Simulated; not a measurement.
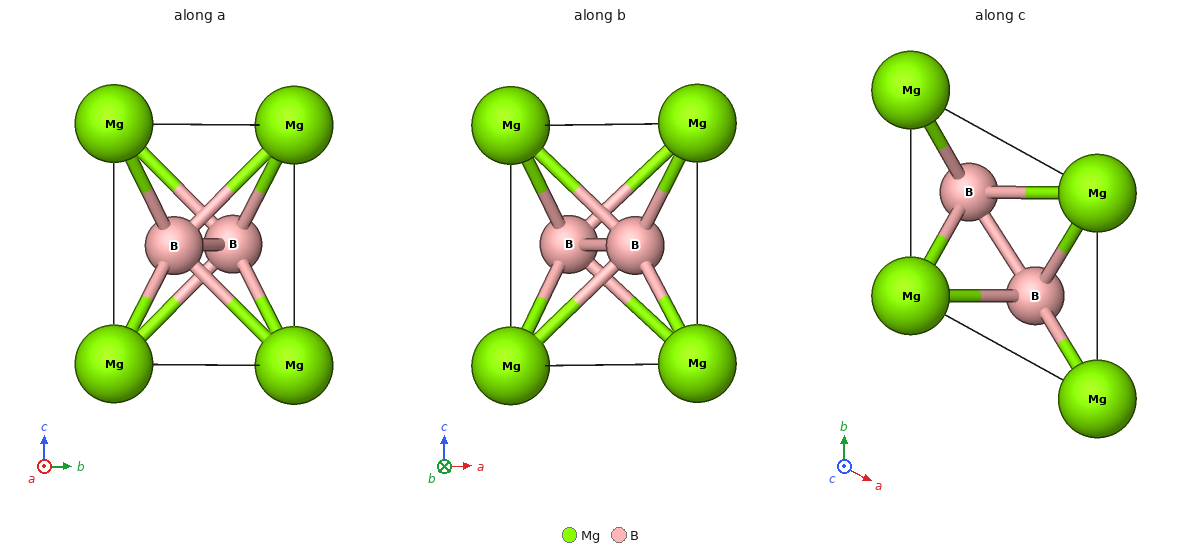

Ball-and-stick representation of a periodic structure, projected along the a axis, along the b axis and along the c axis. The wireframe shows the unit cell.

The lattice constants are a = 3.170 Å, b = 3.059 Å, c = 3.574 Å, α = 90.95°, β = 88.91°, γ = 118.93°.

Sticks mark B–B up to 1.95 Å, B–Mg up to 2.93 Å (cut-off distances).

The composition is MgB$_{2}$.

### Is the bonded network molecular, chain-like, layered or three-dimensional?

The bonds build a three-dimensional framework.

### What is the undistorted parent?

It is a distorted form of a primitive hexagonal structure, space group P6/mmm (No. 191) within 0.25 Å: AlB₂ type.

Origin of the cell: a structure as deposited in the Crystallography Open Database. The cell was then strained or its atoms displaced on purpose. The program was used for an electronic-structure calculation on it.

At this level of theory the cell isn't at rest (stretched, at -9 GPa), so its distances can differ from those at equilibrium, the more so the softer the solid.

Timing: the PBEsol single point behind this (3 atoms in its input) took 18 s of wall time on one thread (processor not recorded). The program was a development build.
